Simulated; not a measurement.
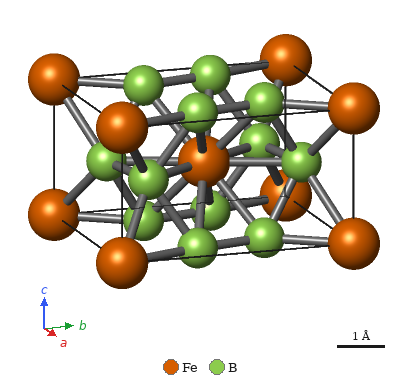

This ball-and-stick model is shown slightly off an axis. One conventional unit cell is framed, with atoms on its boundary repeated. Cell: a = 4.52 Å, b = 5.28 Å, c = 3.01 Å, α = 90.00°, β = 90.00°, γ = 90.00°.

The structure comes from a structure as deposited in the Crystallography Open Database. Earlier steps of the study may have refined or changed the cell and positions. It was run through an electronic-structure code as a DFT input.

Notes on the structure:

Answer. Formula: FeB$_{4}$. The atoms follow space group Pnnm (No. 58); the Bravais lattice is primitive orthorhombic. The cell holds 10 atoms (2 Fe, 8 B), Z = 2.

The calculation used an electronic-structure code, DFT PBE, scalar-relativistic, plane waves, PAW, with a cutoff energy of 420 eV, k-grid 8×8×12, Gaussian smearing of 0.1 eV, no spin polarisation (a spin-restricted run, not always the ground state).

What is the electronic character?

Answer. No gap: in this calculation bands cross the Fermi level.

What does a Bader analysis give?

Answer. Fe +0.47 e; B -0.19 to -0.04 e.

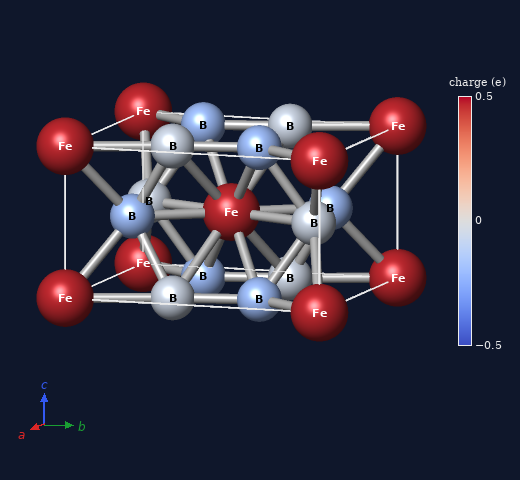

The atoms coloured by those charges. The run's cell of 10 atoms is drawn.

Can this geometry be taken as optimised?

Answer. Yes. All forces vanish to within 0.01 eV/Å. The pressure is 0.0 GPa, close to zero.

Cost: the PBE single point behind this (10 atoms in its input) took 2.4 min (wall time) on 2 threads of Arm Neoverse V1, with a peak memory of 1.1 GiB. Launch command: `dft run input.yaml --threads 2 --pin off --max-ram 5120MiB --backend cpu --events-out ev --progress --plain --runs-dir out`. The host was shared, and the program was a development build.
